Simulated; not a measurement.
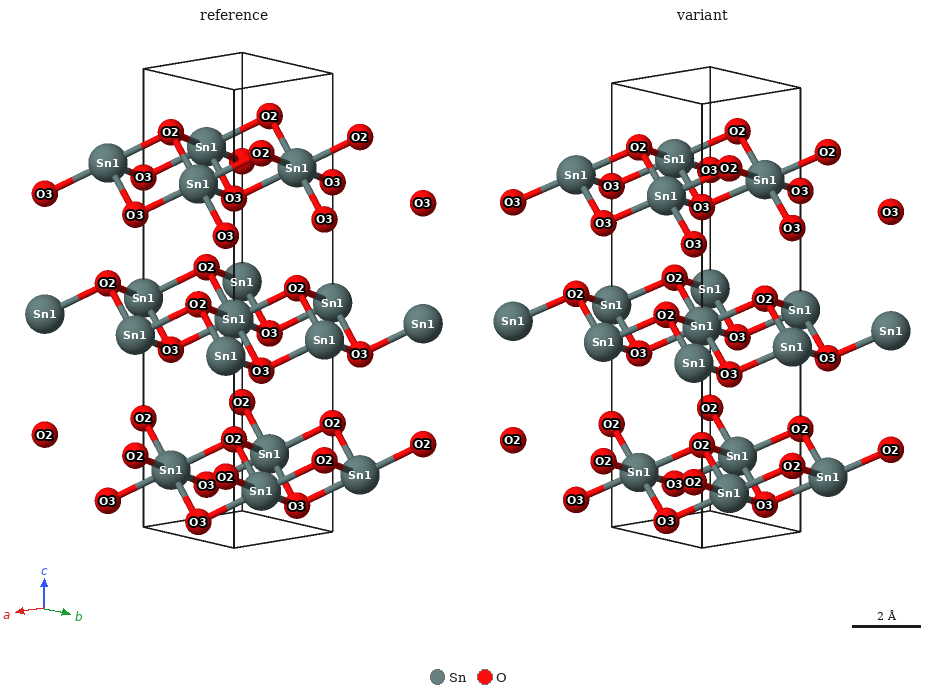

Left: a symmetric starting cell of SnO$_{2}$. Right: the same structure after one change, at the same scale. The picture is a ball-and-stick view of the conventional cell (3 times the calculation's cell), repeated 2 × 2 × 1 with one cell outlined, seen from a free direction. Lengths and directions refer to the drawn axes.

The calculation used an electronic-structure code, DFT PBE, scalar-relativistic, plane waves, PAW. Set-up: plane-wave cutoff 420 eV; k-point mesh 12 × 12 × 12; occupations gaussian; smearing width 0.02 eV; no spin polarisation.

### Which change leads from the left to the right?

The cell is strained by −3.1 % along c and −0.1 % across it (volume −3.4 %) and the O atoms are displaced by 0.07 Å relative to the cell: O2 0.07 Å along −c. No relaxation follows. The starting cell wasn't computed here and needn't be at equilibrium, so the pressure needn't be due to the change alone.

### And its effect?

The pressure is 9.1 GPa (not all of it need come from the change, since the unchanged cell can be under pressure at this level too). The largest forces, 1.3 eV/Å, act on O2 and O3; on O2 it points along +c. The forces point straight back along the displacements (cosine −1.00). Near-neighbour distances before and after: O–Sn 2.125 → 2.076 Å. The space group stays R-3m (No. 166).

The PBE single point behind this (3 atoms in its input) needed 15 s on one thread (processor not recorded). Launch command: `dft run input.yaml --threads 1 --pin off --max-ram 1331MiB --backend cpu --events-out ev --progress --plain --runs-dir out`. The program was a development build.
